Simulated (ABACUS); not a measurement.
**Single-point calculation at one volume of an equation of state of C (part 1 of 2)**

System: C (8 atoms in the cell).
Method: Kohn-Sham DFT of a periodic cell, PBE, PseudoDojo NC SR 0.4.1 PBE standard, no spin polarisation (ABACUS 3.10.1).

The structure derives from an entry of the Crystallography Open Database. It belongs to a series of runs on one base structure; here: volume scaled by 1.02.

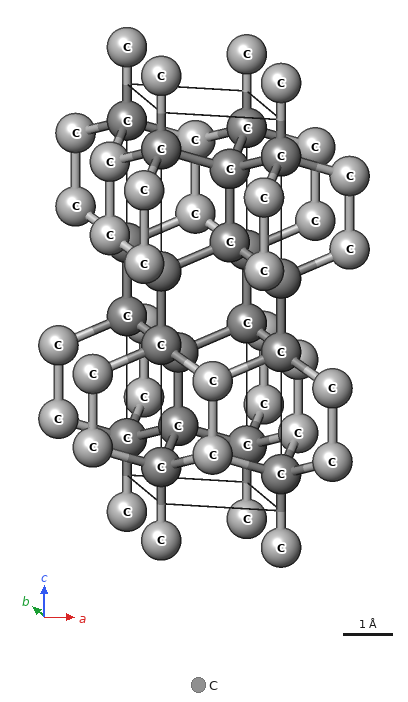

The input geometry (ball-and-stick view of the cell of the calculation, seen slightly off an axis; neighbours outside the cell are drawn fainter). Near neighbours in the crystal (not all of them lie inside the picture): C has 4 C at 1.55 Å.

**Results in brief**

| quantity | value |
| --- | --- |
| outcome | converged |
| space group (tolerance 0.01 Å) | P6₃/mmc (194) |
| electrons treated | 32 |
| free energy | −1310.1663 eV |
| Fermi energy | 15.078 eV |
| gap on the k-point mesh | 4.42 eV |
| pressure | −6.13 GPa |
| largest force (length of the vector) | 0.316 eV/Å |
| hardware | 4 threads of AMD EPYC (Zen 5), 16 GiB of memory available, shared host |

**Input file**
```
INPUT_PARAMETERS
suffix              C
calculation         scf
basis_type          pw
pseudo_dir          ./
symmetry            1
dft_functional      pbe
ecutwfc             82
pseudo_rcut         10
nspin               1
nbands              20
ks_solver           dav
smearing_method     fd
smearing_sigma      0.00367493
scf_thr             1e-08
scf_nmax            100
mixing_type         broyden
mixing_beta         0.7
cal_force           1
cal_stress          1
kpar                4
```

**File STRU**
```
ATOMIC_SPECIES
C 12.0110 C.upf

LATTICE_CONSTANT
1.8897261246

LATTICE_VECTORS
2.5388031358 0.0000000000 0.0000000000
-1.2694015679 2.1986680108 0.0000000000
0.0000000000 0.0000000000 8.2916519209

ATOMIC_POSITIONS
Direct

C
0.0
8
0.6666666667 0.3333333333 0.8437500000 1 1 1
0.3333333333 0.6666666667 0.3437500000 1 1 1
0.6666666667 0.3333333333 0.6562500000 1 1 1
0.3333333333 0.6666666667 0.1562500000 1 1 1
0.0000000000 0.0000000000 0.9062500000 1 1 1
0.0000000000 0.0000000000 0.4062500000 1 1 1
0.0000000000 0.0000000000 0.5937500000 1 1 1
0.0000000000 0.0000000000 0.0937500000 1 1 1
```

**File KPT**
```
K_POINTS
0
Gamma
12 12 4 0 0 0
```

Run as:
```bash
OMP_NUM_THREADS=1 mpirun -np 4 abacus > log
```

**What the program printed**
```
ABACUS v3.10.1

               Atomic-orbital Based Ab-initio Computation at UStc

 ------------------------------------------------------------------------------------

 READING GENERAL INFORMATION
                           global_out_dir = OUT.C/
                           global_in_card = INPUT
                               pseudo_dir = ./
                              orbital_dir =
                                    DSIZE = 4
                                    GSIZE = 1

 READING UNITCELL INFORMATION
                                    ntype = 1
                  lattice constant (Bohr) = 1.88973
              lattice constant (Angstrom) = 1

 READING ATOM TYPE 1
                               atom label = C
                      L=0, number of zeta = 1
                      L=1, number of zeta = 1
                      L=2, number of zeta = 1
             number of atom for this type = 8

                        TOTAL ATOM NUMBER = 8
DIRECT COORDINATES
    atom                   x                   y                   z     mag                  vx                  vy                  vz
taud_C1            0.6666666667        0.3333333333        0.8437500000  0.0000        0.0000000000        0.0000000000        0.0000000000
taud_C2            0.3333333333        0.6666666667        0.3437500000  0.0000        0.0000000000        0.0000000000        0.0000000000
taud_C3            0.6666666667        0.3333333333        0.6562500000  0.0000        0.0000000000        0.0000000000        0.0000000000
taud_C4            0.3333333333        0.6666666667        0.1562500000  0.0000        0.0000000000        0.0000000000        0.0000000000
taud_C5            0.0000000000        0.0000000000        0.9062500000  0.0000        0.0000000000        0.0000000000        0.0000000000
taud_C6            0.0000000000        0.0000000000        0.4062500000  0.0000        0.0000000000        0.0000000000        0.0000000000
taud_C7            0.0000000000        0.0000000000        0.5937500000  0.0000        0.0000000000        0.0000000000        0.0000000000
taud_C8            0.0000000000        0.0000000000        0.0937500000  0.0000        0.0000000000        0.0000000000        0.0000000000

                          Volume (Bohr^3) = 312.339
                             Volume (A^3) = 46.2838

 Lattice vectors: (Cartesian coordinate: in unit of a_0)
              +2.5388                  +0                  +0
              -1.2694            +2.19867                  +0
                   +0                  +0            +8.29165
 Reciprocal vectors: (Cartesian coordinate: in unit of 2 pi/a_0)
            +0.393886            +0.22741                  -0
                   -0           +0.454821                  -0
                   +0                  -0           +0.120603
 The esolver type has been set to : ksdft_pw

                PAO radial cut off (Bohr) = 10

 Read in pseudopotential file is C.upf
                     pseudopotential type = NC
          exchange-correlation functional = PBE
                 nonlocal core correction = 1
                        valence electrons = 4
                                     lmax = 1
                           number of zeta = 2
                     number of projectors = 4
                           L of projector = 0
                           L of projector = 0
                           L of projector = 1
                           L of projector = 1
     initial pseudo atomic orbital number = 32

 SETUP THE ELECTRONS NUMBER
             electron number of element C = 4
       total electron number of element C = 32
            AUTOSET number of electrons:  = 32
                           occupied bands = 16
                                   NBANDS = 20
                                   NLOCAL = 72

 SETUP THE PLANE WAVE BASIS
 energy cutoff for charge/potential (unit:Ry) = 328
            fft grid for charge/potential = [ 27, 27, 96 ]
                        fft grid division = [ 1, 1, 1 ]
        big fft grid for charge/potential = [ 27, 27, 96 ]
                                     nbxx = 69984
                                     nrxx = 69984

 SETUP PLANE WAVES FOR CHARGE/POTENTIAL
                    number of plane waves = 31309
                         number of sticks = 511

 PARALLEL PW FOR CHARGE/POTENTIAL
     PROC   COLUMNS(POT)             PW
        1            511          31309
 --------------- sum -------------------
        1            511          31309
                            number of |g| = 1603
                                  max |g| = 29.6608
                                  min |g| = 0

----------- Double Check Mixing Parameters Begin ------------
mixing_type: broyden
mixing_beta: 0.7
mixing_gg0: 1
mixing_gg0_min: 0.1
mixing_ndim: 8
----------- Double Check Mixing Parameters End ------------

 LATTICE VECTORS: (CARTESIAN COORDINATE: IN UNIT OF A0)
              +2.5388                  +0                  +0
              -1.2694            +2.19867                  +0
                   +0                  +0            +8.29165
                       right hand lattice = 1
                                   NORM_A = 2.5388
                                   NORM_B = 2.5388
                                   NORM_C = 8.29165
                           ALPHA (DEGREE) = 90
                           BETA  (DEGREE) = 90
                           GAMMA (DEGREE) = 120

 The lattice vectors have been changed (STRU_SIMPLE.cif)

(for optimal symmetric configuration:)
                             BRAVAIS TYPE = 4
                     BRAVAIS LATTICE NAME = 04. Hexagonal cell
                                    ibrav = 4
                                    IBRAV = 4
                                  BRAVAIS = HEXAGONAL CELL
                       LATTICE CONSTANT A = 2.5388
                                C/A RATIO = 3.26597
Original cell was already a primitive cell.
                        ROTATION MATRICES = 24
              PURE POINT GROUP OPERATIONS = 12
                   SPACE GROUP OPERATIONS = 24
                                       C2 = 3
                                       C3 = 2
                                       C4 = 0
                                       C6 = 0
                                       S1 = 3
                                       S3 = 0
                                       S4 = 0
                                       S6 = 2
                              POINT GROUP = D_3d
                                       C2 = 7
                                       C3 = 2
                                       C4 = 0
                                       C6 = 2
                                       S1 = 7
                                       S3 = 2
                                       S4 = 0
                                       S6 = 2
               POINT GROUP IN SPACE GROUP = D_6h

 SETUP K-POINTS
                                    nspin = 1
                   Input type of k points = Monkhorst-Pack(Gamma)
                                   nkstot = 576
                       right hand lattice = 1
(for reciprocal lattice: )
                             BRAVAIS TYPE = 4
                     BRAVAIS LATTICE NAME = 04. Hexagonal cell
                                    ibrav = 4
                       right hand lattice = 1
(for k-lattice: )
                             BRAVAIS TYPE = 4
                     BRAVAIS LATTICE NAME = 04. Hexagonal cell
                                    ibrav = 4
                       right hand lattice = 1
                        ROTATION MATRICES = 24
                               nkstot_ibz = 57
K-POINTS REDUCTION ACCORDING TO SYMMETRY
     IBZ    DIRECT_X    DIRECT_Y    DIRECT_Z  WEIGHT  ibz2bz
       1  0.00000000  0.00000000  0.00000000  0.0017       0
       2 -0.08333333  0.08333333  0.00000000  0.0104       1
       3 -0.16666667  0.16666667  0.00000000  0.0104       2
       4 -0.25000000  0.25000000  0.00000000  0.0104       3
       5 -0.33333333  0.33333333  0.00000000  0.0104       4
       6 -0.41666667  0.41666667  0.00000000  0.0104       5
       7  0.50000000  0.50000000  0.00000000  0.0052       6
       8 -0.08333333  0.16666667  0.00000000  0.0104      13
       9 -0.16666667  0.25000000  0.00000000  0.0208      14
      10 -0.25000000  0.33333333  0.00000000  0.0208      15
      11 -0.33333333  0.41666667  0.00000000  0.0208      16
      12  0.50000000  0.41666667  0.00000000  0.0208      17
      13 -0.16666667  0.33333333  0.00000000  0.0104      26
      14 -0.25000000  0.41666667  0.00000000  0.0208      27
      15  0.50000000  0.33333333  0.00000000  0.0208      28
      16  0.41666667  0.41666667  0.00000000  0.0104      29
      17  0.50000000  0.25000000  0.00000000  0.0104      39
      18  0.41666667  0.33333333  0.00000000  0.0208      40
      19  0.33333333  0.33333333  0.00000000  0.0035      52
      20  0.00000000  0.00000000  0.25000000  0.0035     144
      21 -0.08333333  0.08333333  0.25000000  0.0208     145
      22 -0.16666667  0.16666667  0.25000000  0.0208     146
      23 -0.25000000  0.25000000  0.25000000  0.0208     147
      24 -0.33333333  0.33333333  0.25000000  0.0208     148
      25 -0.41666667  0.41666667  0.25000000  0.0208     149
      26  0.50000000  0.50000000  0.25000000  0.0104     150
      27 -0.08333333  0.16666667  0.25000000  0.0208     157
      28 -0.16666667  0.25000000  0.25000000  0.0417     158
      29 -0.25000000  0.33333333  0.25000000  0.0417     159
      30 -0.33333333  0.41666667  0.25000000  0.0417     160
[... 27 further k points ...]

                               nkstot now = 57
[... K-POINTS DIRECT COORDINATES: 57 rows ...]

           k-point number in this process = 15
       minimum distributed K point number = 14
[... stars of the k points ...]

[... K-POINTS CARTESIAN COORDINATES: 15 rows ...]

[... K-POINTS DIRECT COORDINATES: 15 rows ...]

 SETUP PLANE WAVES FOR WAVE FUNCTIONS
     energy cutoff for wavefunc (unit:Ry) = 82
              fft grid for wave functions = [ 27, 27, 96 ]
                    number of plane waves = 5805
                         number of sticks = 163

 PARALLEL PW FOR WAVE FUNCTIONS
     PROC   COLUMNS(POT)             PW
        1            163           5805
 --------------- sum -------------------
        1            163           5805

 SETUP NONLOCAL PSEUDOPOTENTIALS IN PLANE WAVE BASIS
 C non-local projectors:
 projector 1 L=0
 projector 2 L=0
 projector 3 L=1
 projector 4 L=1
      TOTAL NUMBER OF NONLOCAL PROJECTORS = 64

 Init Non-Local PseudoPotential table :
 Init Non-Local-Pseudopotential done.

                                     npwx = 3936

 Make real space PAO into reciprocal space.
       max mesh points in Pseudopotential = 1001
     dq(describe PAO in reciprocal space) = 0.01
                                    max q = 1091

 number of pseudo atomic orbitals for C is 2
WARNING: norm of atomic wavefunction # 2 of atomic type C is 0.999989, renormalized

 -------------------------------------------
 SELF-CONSISTENT
 -------------------------------------------
                                 init_chg = atomic

 PW ALGORITHM --------------- ION=   1  ELEC=   1--------------------------------

 Density error is 0.442147468817
                          Error Threshold = 0.01
----------------------------------------------------------
     Energy           Rydberg                 eV
----------------------------------------------------------
 E_KohnSham     -96.2593974761       -1309.6762917219
 E_Harris       -94.4859722085       -1285.5476031059
 E_Fermi        1.1056952091         15.0437550951
----------------------------------------------------------

 PW ALGORITHM --------------- ION=   1  ELEC=   2--------------------------------

 Density error is 0.0209161523127
                          Error Threshold = 0.00138171084005
----------------------------------------------------------
     Energy           Rydberg                 eV
```
